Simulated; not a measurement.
```cif
data_structure
_symmetry_space_group_name_H-M 'P 1'
_symmetry_Int_Tables_number 1
_cell_length_a 5.9287
_cell_length_b 5.9287
_cell_length_c 8.9816
_cell_angle_alpha 80.442
_cell_angle_beta 80.442
_cell_angle_gamma 89.645
_cell_volume 306.93
loop_
_atom_site_label
_atom_site_type_symbol
_atom_site_fract_x
_atom_site_fract_y
_atom_site_fract_z
_atom_site_occupancy
Ga1 Ga 0.25273 0.24366 0.98795 1
Ga2 Ga 0.74988 0.71764 0.03465 1
Ga3 Ga 0.76806 0.26203 0.00192 1
Ga4 Ga 0.27100 0.73875 0.02804 1
La1 La 0.15244 0.49859 0.49133 1
Ga5 Ga 0.63127 0.13325 0.60193 1
Ga6 Ga 0.68388 0.49129 0.37467 1
Ga7 Ga 0.39547 0.97372 0.42820 1
Ga8 Ga 0.41028 0.35408 0.21508 1
La2 La 0.93027 0.98503 0.29225 1
La3 La 0.58361 0.59004 0.73124 1
La4 La 0.07822 0.00715 0.74854 1
Ni1 Ni 0.05094 0.54690 0.86795 1
Ni2 Ni 0.55625 0.02259 0.87493 1
Ni3 Ni 0.00120 0.46271 0.17048 1
Ni4 Ni 0.48018 0.97203 0.15512 1
```

Computed without spin polarisation.

These are results of DFT PBEsol, scalar-relativistic, plane waves, PAW, not measurements.

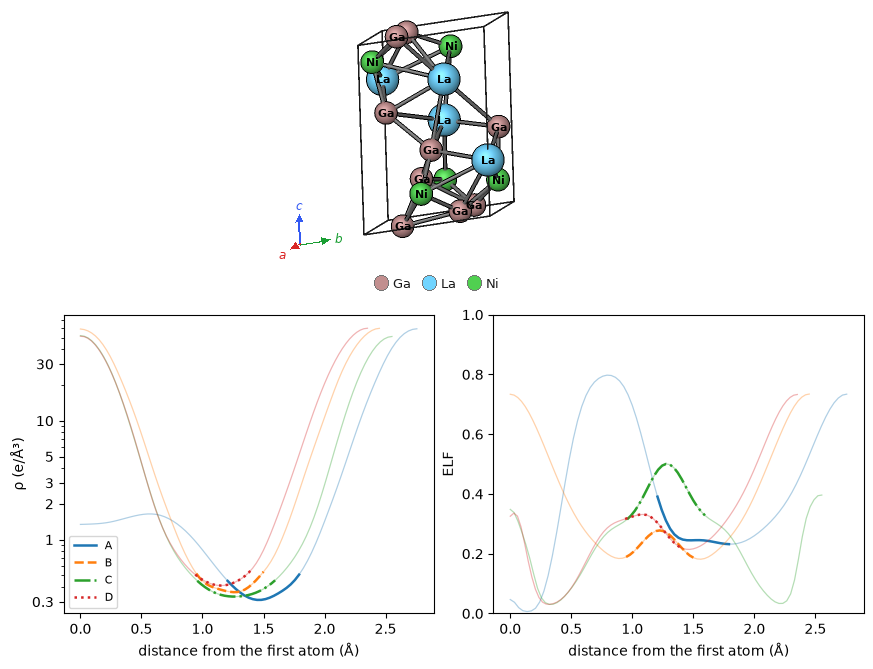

LaGa$_{2}$Ni (cell with a defect). Valence electron density and electron localisation function along straight lines between neighbouring atoms. Thin, pale parts lie inside the atomic spheres. The structure is drawn too.

In a PAW calculation such maps are meaningful between the atoms, not at the nuclei.

Which curve belongs to which contact (Ga–Ga, Ga–Ni, La–Ni and Ni–Ni)? The first atom named is at distance zero.

Answer. Curve A: La–Ni (2.76 Å): ρ at the midpoint is about 0.32 e/Å³; the ELF is about 0.25 at the midpoint: no shared electron pair shows on this line. Curve B: Ni–Ni (2.45 Å): ρ is about 0.36 e/Å³ halfway; the ELF is about 0.30 at the midpoint (no localised pair shows between them). Curve C: Ga–Ga (2.55 Å): the density is about 0.33 e/Å³ at the midpoint; the ELF reaches about 0.50 near the midpoint. Curve D: Ga–Ni (2.35 Å): ρ is about 0.41 e/Å³ halfway; the ELF is about 0.30 at the midpoint.

The PBEsol relaxation behind this (16 atoms in its input) needed 4.8 min of wall time on 8 threads of Intel Xeon Platinum 8488C (Sapphire Rapids), with a peak memory of 2.2 GiB. Launch command: `dft run input.yaml --threads 8 --pin off --max-ram 14336MiB --backend cpu --events-out ev --progress --plain --runs-dir out`. The host was shared with other jobs. The program was a development build.
